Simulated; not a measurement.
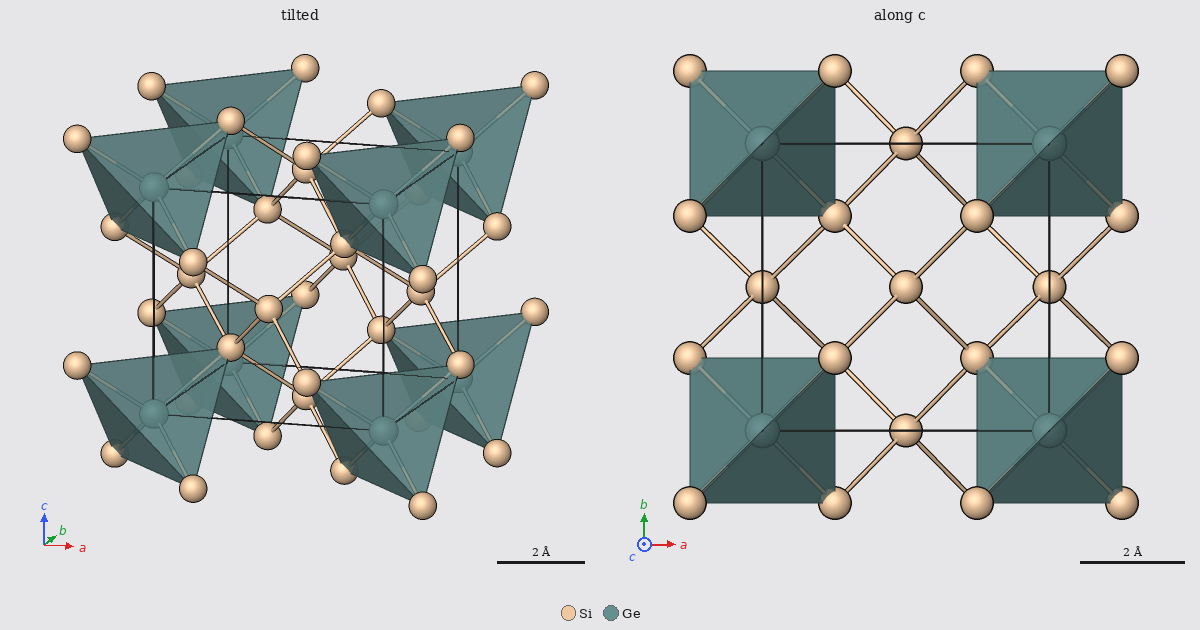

Polyhedral representation of a periodic structure, projected slightly off an axis and along the c axis. One conventional unit cell is framed, with atoms on its boundary repeated. Some neighbours outside the box are added.

Si7Ge, space group P-42m (No. 111), a = 5.57 Å, b = 5.57 Å, c = 5.37 Å, α = 90.00°, β = 90.00°, γ = 90.00°.

All computed values are from the program, DFT PBEsol, scalar-relativistic, plane waves, PAW. Settings: 420 eV cutoff, k-points on an 8×8×8 grid, Gaussian smearing of 0.01 eV, no spin polarisation.

> Does it come out as a metal, or with a gap?

A semiconductor at this level, with a gap of 0.13 eV.

> Which way would the volume go on relaxing?

The computed pressure is -2.1 GPa (stretched: it would shrink). The stress isn't hydrostatic: its largest component is 3.1 GPa in size.

The cell started as a structure listed in the Materials Project. Later steps of the study changed the cell or its atoms. It went into a calculation with the program.

The run behind this (8 atoms in its input, 2 SCF iterations) took 45 s on 2 threads of Arm Neoverse V1, with a peak memory of 0.56 GiB. Launch command: `dft run input.yaml --threads 2 --pin off --max-ram 5120MiB --backend cpu --events-out ev --progress --plain --runs-dir out`. The host was shared, and the program was a development build.
